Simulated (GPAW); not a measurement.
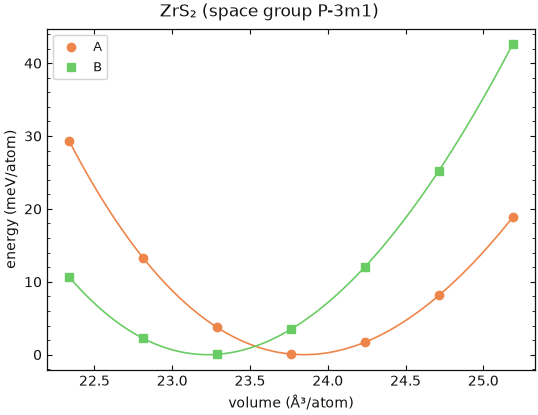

The figure shows the energy against volume, with one curve for each functional, for ZrS₂ (space group P-3m1). The labels are replaced by letters. In alphabetical order the cases are: C09-vdW; PBE.

Computed with GPAW 26.7.0: PAW DFT in plane waves, on a grid or in atomic orbitals, no spin polarisation; energies at scaled volumes of the given cell, shape and fractions fixed, counted from the fit's minimum, third-order Birch-Murnaghan fit. All runs: no spin polarisation.

k mesh 6×6×3; occupations Fermi–Dirac; smearing width 0.05 eV; wave cutoff 600 eV.

> Which letter stands for which functional?

A: PBE; B: C09-vdW.

Caveats: the atomic fractions, and in a volume scan the shape, are frozen while scaling, which makes layered, chain and framework solids too stiff.

Wall-clock times with 3 atoms in the input: PBE equation of state, 1.8 min; C09-vdW equation of state, 1.9 min. They ran on one thread of Arm Neoverse V2. Each time covers all that its run computed. The hosts were shared with other jobs.
